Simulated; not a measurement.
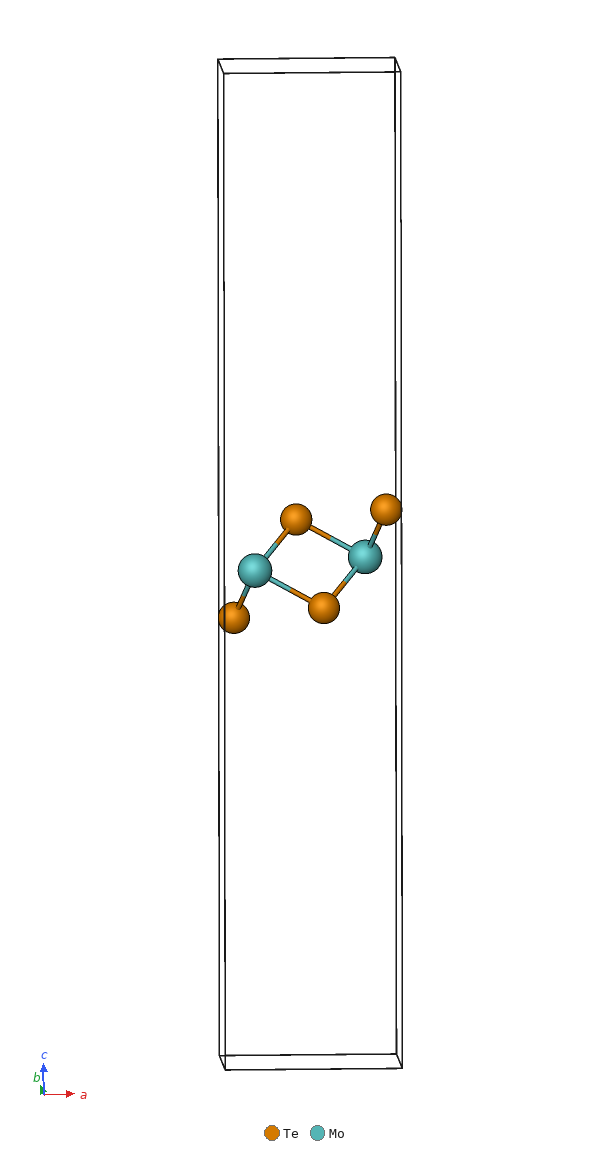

Ball-and-stick representation of a periodic structure, projected from the side at a slight tilt. Atoms at the boundary of the simulation cell (the box) are drawn once for each face, edge or corner they touch.

The input file of the run:
```yaml
crystal:
  lattice:
    - [6.367877107, 0.0, 0.0026601859]
    - [0.0, 3.4675904648, 0.0]
    - [-0.0706983055, 0.0, 36.1717609905]
  atoms:
    - { symbol: Te, position: [0.0775788818, 0.75, 0.442798195] }
    - { symbol: Te, position: [0.9224211182, 0.25, 0.557201805] }
    - { symbol: Te, position: [0.5697103121, 0.25, 0.4591075362] }
    - { symbol: Te, position: [0.4302896879, 0.75, 0.5408924638] }
    - { symbol: Mo, position: [0.8193229193, 0.75, 0.5026976279] }
    - { symbol: Mo, position: [0.1806770807, 0.25, 0.4973023721] }
basis:
  ecutwfc: 420
kpoints:
  mp_grid: { grid: [6, 10, 1] }
  band_path:
    path:
      - [0.0, 0.0, 0.0]
      - [0.0, 0.5, 0.0]
      - [0.0, 0.5, 0.5]
      - [0.0, 0.0, 0.5]
      - [0.0, 0.0, 0.0]
      - [-0.5, 0.0, 0.5]
      - [-0.5, 0.5, 0.5]
      - [0.0, 0.5, 0.0]
      - [-0.5, 0.5, 0.0]
      - [-0.5, 0.0, 0.0]
      - [0.0, 0.0, 0.0]
    npoints: 14
hamiltonian:
  xc: pbesol
scf:
  occupations: { method: gaussian, width: 0.1 }
  n_extra_bands: 15
output:
  forces: true
  stress: true
  eigenvalues: true
  populations: true
  dos: { projected: true, de: 0.02, nscf_kmesh: { grid: [9, 15, 2] } }
  bader: true
  write_density: true
  write_potential: true
  elf: true
  volumetric_format: npy
```
Run as:
```sh
dft run input.yaml --threads 2 --pin off --max-ram 5120MiB --backend cpu --events-out ev --progress --plain --runs-dir out
```

Results below were computed with DFT PBEsol, scalar-relativistic, plane waves, PAW; the settings were E_cut = 420 eV, k-grid 6×10×1, Gaussian smearing of 0.1 eV, no spin polarisation.

Question: What are the atomic charges by Bader's partition?

Answer: Te -0.27 e; Mo +0.55 e.

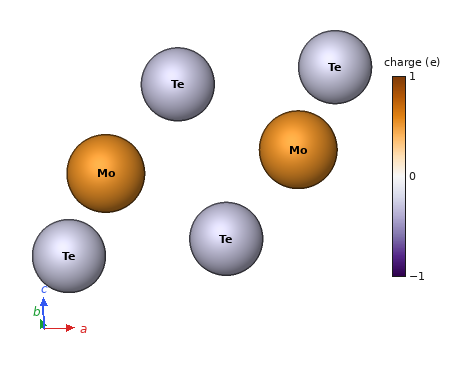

The atoms coloured by those charges.

Its origin is a structure listed in the Materials Project. Earlier steps of the study may have refined or changed the cell and positions. The program was used for an electronic-structure calculation on it.
